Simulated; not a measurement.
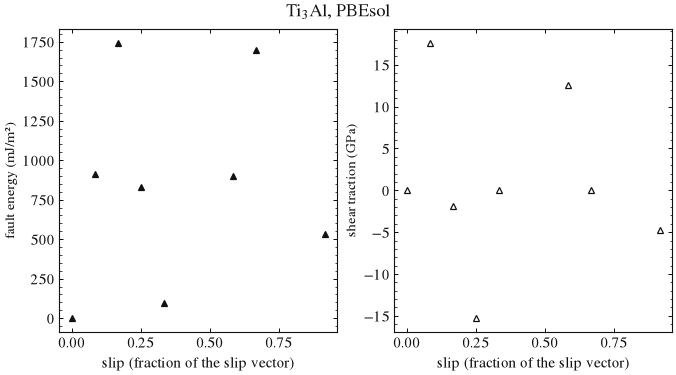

The figure shows the fault energy and shear traction against slip for Ti₃Al, space group P6_3/mmc (No. 194).

Starting cell:
```yaml
crystal:
  lattice:
    - [-2.84390, -4.92578, 0.00000]
    - [2.84390, -4.92578, 0.00000]
    - [0.00000, 0.00000, 9.21544]
  atoms:
    - { symbol: Ti, position: [0.16969, 0.66062, 0.62500] }
    - { symbol: Ti, position: [0.16969, 0.66062, 0.12500] }
    - { symbol: Ti, position: [0.33938, 0.83031, 0.87500] }
    - { symbol: Ti, position: [0.33938, 0.83031, 0.37500] }
    - { symbol: Ti, position: [0.16969, 0.16969, 0.62500] }
    - { symbol: Ti, position: [0.16969, 0.16969, 0.12500] }
    - { symbol: Ti, position: [0.83031, 0.33938, 0.87500] }
    - { symbol: Ti, position: [0.83031, 0.33938, 0.37500] }
    - { symbol: Ti, position: [0.66062, 0.16969, 0.62500] }
    - { symbol: Ti, position: [0.66062, 0.16969, 0.12500] }
    - { symbol: Ti, position: [0.83031, 0.83031, 0.87500] }
    - { symbol: Ti, position: [0.83031, 0.83031, 0.37500] }
    - { symbol: Al, position: [0.66667, 0.66667, 0.62500] }
    - { symbol: Al, position: [0.66667, 0.66667, 0.12500] }
    - { symbol: Al, position: [0.33333, 0.33333, 0.87500] }
    - { symbol: Al, position: [0.33333, 0.33333, 0.37500] }
```

Computed with an electronic-structure code: rigid slide of a crystal across a plane by tilting cell vector c, one fault a cell, unrelaxed, by plane-wave density functional theory with PAW datasets, free energies less that of the undisturbed cell; scalar-relativistic. Level: PBEsol, no spin polarisation.

- wave cutoff: 420 eV
- k mesh: 8×8×5
- occupations: Gaussian
- smearing width: 0.15 eV
- k shift: (0, 0, 0) (mesh steps)
- start: relaxed
- height of the cut: 0 (fraction of cell vector c)
- slip vector: (1, 1) (multiples of cell vectors a and b)

The points at slip 0.4167, 0.5000, 0.7500 and 0.8333 are left out of the plot. What values does the calculation give there?

| slip (fraction of the slip vector) | fault energy (mJ/m²) | shear traction (GPa) |
| --- | --- | --- |
| 0.4167 | 441.0 | 2.19 |
| 0.5000 | 286.5 | −0.63 |
| 0.7500 | 920.6 | −12.86 |
| 0.8333 | 360.4 | 1.75 |

Time and hardware: 12 of the runs behind this (PBEsol single point; inputs of 16 atoms) took 8.8 to 25 s of wall time each (median 20 s), on 2 threads of AMD EPYC 9R45 (Zen 5). Launch command: `dft run input.yaml --threads 2 --pin off --max-ram 5120MiB --backend cpu --events-out ev --progress --plain --runs-dir out`. The hosts were shared with other jobs. The program was a development build.
